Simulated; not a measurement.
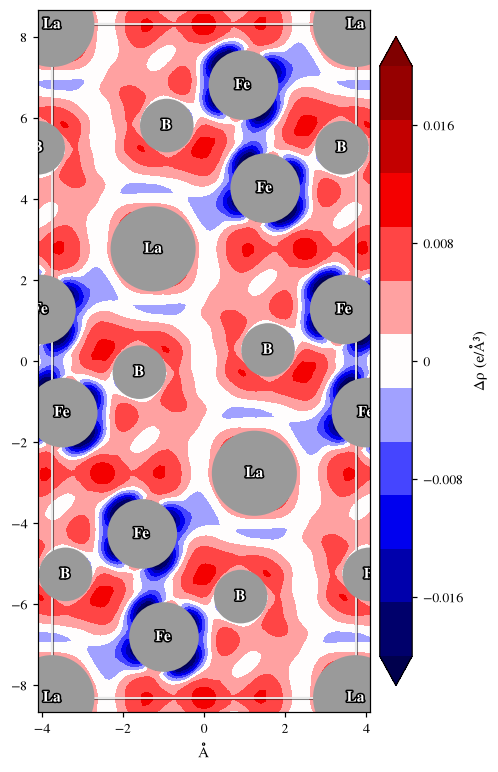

LaFe12B6: difference of two self-consistent densities at the same geometry, ρ(r2SCAN) − ρ(PBE), on the (110) plane of the conventional cell. Grey discs cover the cores, where the PAW densities can't be compared. Cores are masked to 1.0 Å (La), 0.9 Å (Fe) and 0.7 Å (B).

Space group R-3m; spin-polarised. r2SCAN tends to overestimate the moments of metals. The cell comes from a database of computed structures, not from a measurement.

Both runs: unnamed code, scalar-relativistic, plane waves and PAW, same cutoff, k-points and PAW files (made with PBE).

What differs between the two levels of theory?

Answer. Against PBE, and outside the masked cores, the largest gain lies at the edge of the masked core of Fe, and the largest loss lies at the edge of the masked core of Fe. Bader charges are La +1.49, Fe +0.15 to +0.24 and B −0.64 e with PBE and La +1.54, Fe +0.22 to +0.30 and B −0.78 e with r2SCAN. Among metals such charges hang on how the charge between the atoms is shared out. At this volume the pressure is 0 GPa with PBE and 5 GPa with r2SCAN. The integrated |spin density| goes from 21.0 to 29.8 μB in the cell of the calculation, and part of the map comes from this change.

Run times: 8.4 min (r2SCAN) and 5.6 min (base cell), on 4 threads of Arm Neoverse N1, with other jobs on the host.
